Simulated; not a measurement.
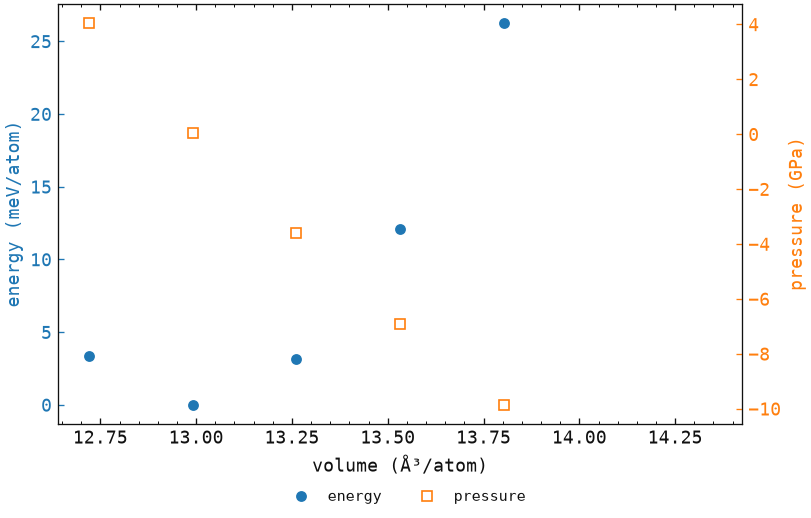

Plotted: energy and pressure against volume for LuN, space group Fm-3m (No. 225).

The given structure:
```xyz
2
Lattice="0.0000 2.3830 2.3830 2.3830 0.0000 2.3830 2.3830 2.3830 0.0000" Properties=species:S:1:pos:R:3 pbc="T T T"
Lu    0.0000    0.0000    0.0000
N     2.3830    2.3830    2.3830
```

Method: plane-wave DFT, no spin polarisation; energies at scaled volumes of the given cell, shape and fractions fixed, counted from the fit's minimum, third-order Birch-Murnaghan fit. Level: PBEsol.

- k mesh: 10×10×10
- occupations: Fermi–Dirac
- smearing width: 0.05 eV
- potentials: built-in PAW
- wave cutoff: 420 eV
- density cutoff: 1680 eV

The points at volume 14.07 Å³/atom and 14.34 Å³/atom are left out of the plot. What values does the calculation give there?

| volume (Å³/atom) | energy (meV/atom) | pressure (GPa) |
| --- | --- | --- |
| 14.07 | 45.18 | −12.51 |
| 14.34 | 68.37 | −14.90 |

A run of the PBEsol equation of state behind this (2 atoms in its input) took 19 s of wall time on one thread of Intel Xeon at 2.3 GHz. The host was shared, so the time is rough. The program was a development build.
